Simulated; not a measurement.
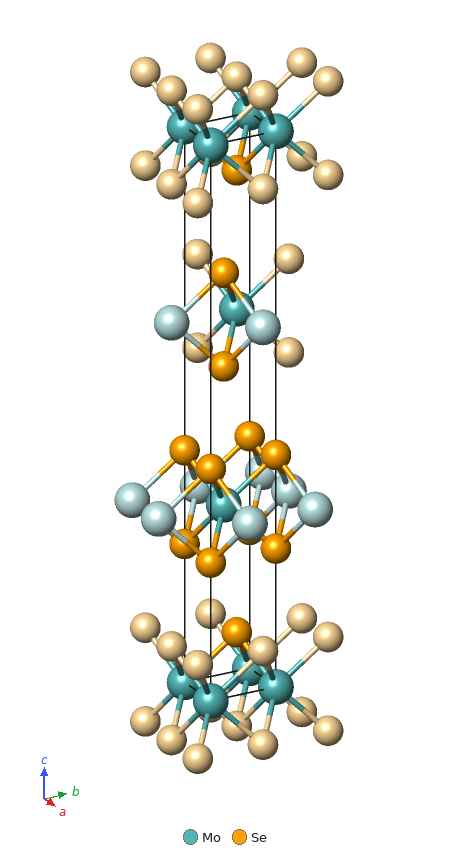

An orthographic ball-and-stick view of the structure, slightly off an axis. The frame is the conventional unit cell; atoms at its boundary are shown with their periodic copies. Atoms just outside the outline that bond to atoms inside are added, in fainter colours.

MoSe$_{2}$, space group R3m (No. 160), a = 3.27 Å, b = 3.27 Å, c = 19.75 Å, α = 90.00°, β = 90.00°, γ = 120.00°.

Level of theory and settings: DFT PBEsol, scalar-relativistic, plane waves, PAW, 420 eV cutoff, k-points about 0.20 Å⁻¹ apart, Gaussian smearing of 0.02 eV, no spin polarisation.

**Is it conducting or gapped at this level?**

A semiconductor at this level, with a gap of 0.93 eV.

**What pressure does the calculation give for this cell?**

The computed pressure is 0.0 GPa, close to zero.

The starting point was a structure listed in the Materials Project, with elements exchanged, so it need not be a known form of the compound. Earlier steps of the study, as a rule a relaxation of our own, may have changed the cell and positions, so they can lie some per cent off the listed ones. A calculation with the program used it as input.

Run time: the run behind this (6 atoms in its input, 2 SCF iterations) needed 3.8 min on one thread of Arm Neoverse V1, with a peak memory of 0.93 GiB. The command was `dft run input.yaml --threads 1 --pin off --max-ram 2560MiB --backend cpu --events-out ev --progress --plain --runs-dir out`. The host was shared, and the program was a development build.
